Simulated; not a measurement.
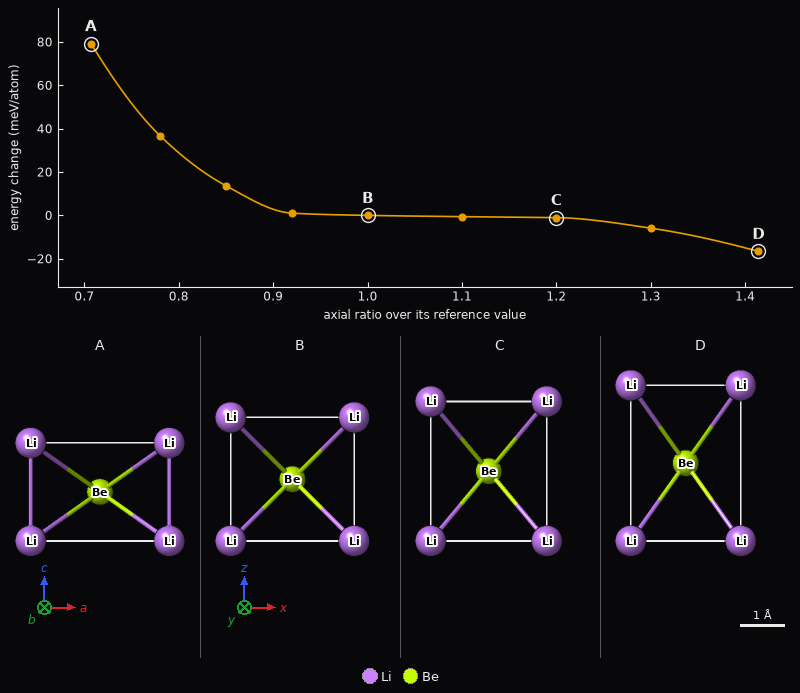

A scan of crystalline LiBe (Pm-3m): the ratio of the cell's length along z to its lengths across, counted as 1 for the reference, is changed at fixed volume (a tetragonal or Bain path), with the atoms kept at their fractional coordinates. x, y and z are the Cartesian axes of the input. The lettered frames are marked on the plot. Style: ball-and-stick. Shown: the cell of the calculation, along the b axis.

These are results of DFT r2SCAN, scalar-relativistic, plane waves, PAW, not measurements. Set-up: plane-wave cutoff 500 eV; k-point mesh 18 × 18 × 18; occupations gaussian; smearing width 0.15 eV; no spin polarisation. Energies (free energies at the smearing named) are counted from the cell as listed in its source, which wasn't relaxed.

Q: Read off the main features of the energy profile.

A: The lowest computed point lies at the relative ratio 1.414 (−16.6 meV/atom). The energy is still falling at the end of the range, so the minimum along this coordinate lies there or beyond. The end points stand at 79.3 meV/atom (0.707) and −16.6 meV/atom (1.414). The unrelaxed reference is under a pressure of 0.7 GPa. The distortion takes the space group from Pm-3m to P4/mmm. At the relative ratio 1.414 the cell of the drawing goes a 2.811 → 2.505 Å, b 2.811 → 2.505 Å, c 2.811 → 3.541 Å.

The computed points:

```tsv
axial ratio over its reference value	energy change (meV/atom)
0.707	79.3
0.780	36.8
0.850	13.7
0.920	1.0
1.000	0.0
1.100	−0.6
1.200	−1.0
1.300	−5.9
1.414	−16.6
```

Timing: 9 of the runs behind this (r2SCAN single point; inputs of 2 atoms) needed 4.4 to 12 s of wall time each (median 9.6 s), on one thread (processor not recorded). The program was a development build.
